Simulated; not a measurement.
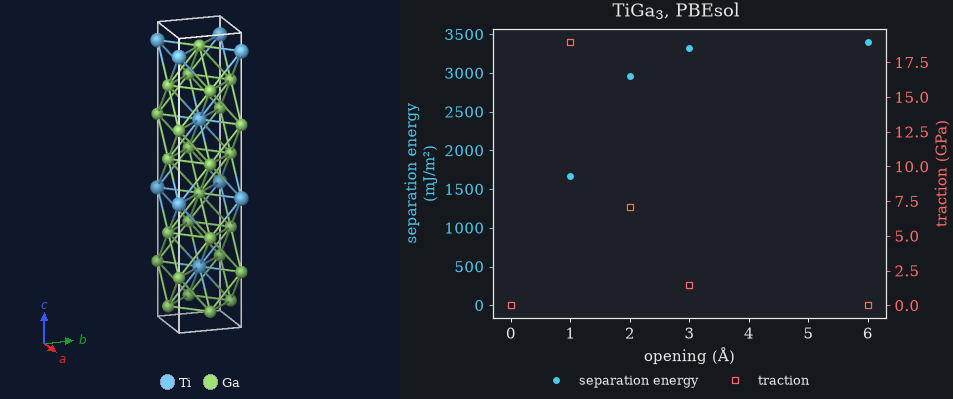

The figure shows the separation energy and traction against opening for TiGa₃, space group I4/mmm (No. 139). The cell is drawn beside the plot.

Starting cell:
```yaml
crystal:
  lattice:
    - [-3.74556, 0.00000, 0.00000]
    - [0.00000, -3.74556, 0.00000]
    - [0.00000, 0.00000, 17.35282]
  atoms:
    - { symbol: Ti, position: [0.50000, 0.50000, 0.18750] }
    - { symbol: Ti, position: [0.00000, 0.00000, 0.93750] }
    - { symbol: Ti, position: [0.50000, 0.50000, 0.68750] }
    - { symbol: Ti, position: [0.00000, 0.00000, 0.43750] }
    - { symbol: Ga, position: [0.00000, 0.00000, 0.18750] }
    - { symbol: Ga, position: [0.50000, 0.50000, 0.93750] }
    - { symbol: Ga, position: [0.00000, 0.00000, 0.68750] }
    - { symbol: Ga, position: [0.50000, 0.50000, 0.43750] }
    - { symbol: Ga, position: [0.50000, 0.00000, 0.31250] }
    - { symbol: Ga, position: [0.00000, 0.50000, 0.06250] }
    - { symbol: Ga, position: [0.50000, 0.00000, 0.81250] }
    - { symbol: Ga, position: [0.00000, 0.50000, 0.56250] }
    - { symbol: Ga, position: [0.00000, 0.50000, 0.31250] }
    - { symbol: Ga, position: [0.50000, 0.00000, 0.06250] }
    - { symbol: Ga, position: [0.00000, 0.50000, 0.81250] }
    - { symbol: Ga, position: [0.50000, 0.00000, 0.56250] }
```

Method: rigid opening of a crystal across a plane by lengthening cell vector c along the normal, one cut a cell, unrelaxed, by plane-wave density functional theory with PAW datasets, free energies less that of the undisturbed cell; scalar-relativistic. Level: PBEsol, no spin polarisation.

wave cutoff 420 eV; k mesh 12×12×3; occupations Gaussian; smearing width 0.15 eV; k shift (0, 0, 0) (mesh steps); start relaxed; height of the cut 0 (fraction of cell vector c).

The point at opening 0.5 Å is left out of the plot. What does the calculation give there?

```csv
opening (Å),separation energy (mJ/m²),traction (GPa)
0.5,648.4,20.07
```

Run times: 6 of the runs behind this (PBEsol single point; inputs of 16 atoms) took 35 s to 2.2 min of wall time each (median 81 s), on 2 threads of AMD EPYC 7B13 (Zen 3). Launch command: `dft run input.yaml --threads 2 --pin off --max-ram 5120MiB --backend cpu --events-out ev --progress --plain --runs-dir out`. The hosts were shared, so the times are rough. The program was a development build.
